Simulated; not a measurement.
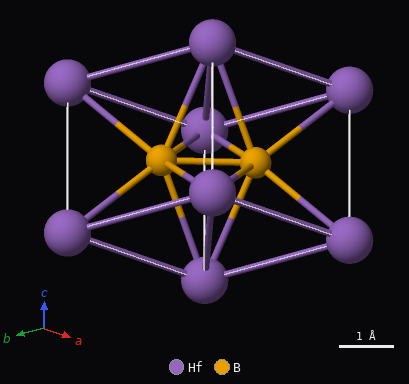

This ball-and-stick model is shown from a general direction. The conventional unit cell is outlined; an atom on or near a face, edge or corner is repeated at each equivalent position.

HfB2, space group P6/mmm (No. 191), a = 3.04 Å, b = 3.04 Å, c = 3.31 Å, α = 90.00°, β = 90.00°, γ = 120.00°.

Calculation details: unnamed code, DFT PBE, scalar-relativistic, plane waves, PAW; E_cut = 420 eV, a 15×15×12 k-point mesh, Gaussian smearing of 0.1 eV, no spin polarisation.

What is the band gap, if any?

Answer. A metal: bands cross the Fermi level.

State the hydrostatic pressure.

Answer. The computed pressure is 38.5 GPa (compressed: it would expand). The stress isn't hydrostatic: its largest component is 40.5 GPa in size.

The structure comes from a structure as deposited in the Crystallography Open Database. The cell was then strained or its atoms displaced on purpose. The program was used for an electronic-structure calculation on it.

At this level of theory the cell isn't at rest (compressed, at 38 GPa), so its distances can differ from those at equilibrium, the more so the softer the solid.

Timing: the PBE single point behind this (3 atoms in its input) took 6 s (wall time) on one thread (processor not recorded). The program was a development build.
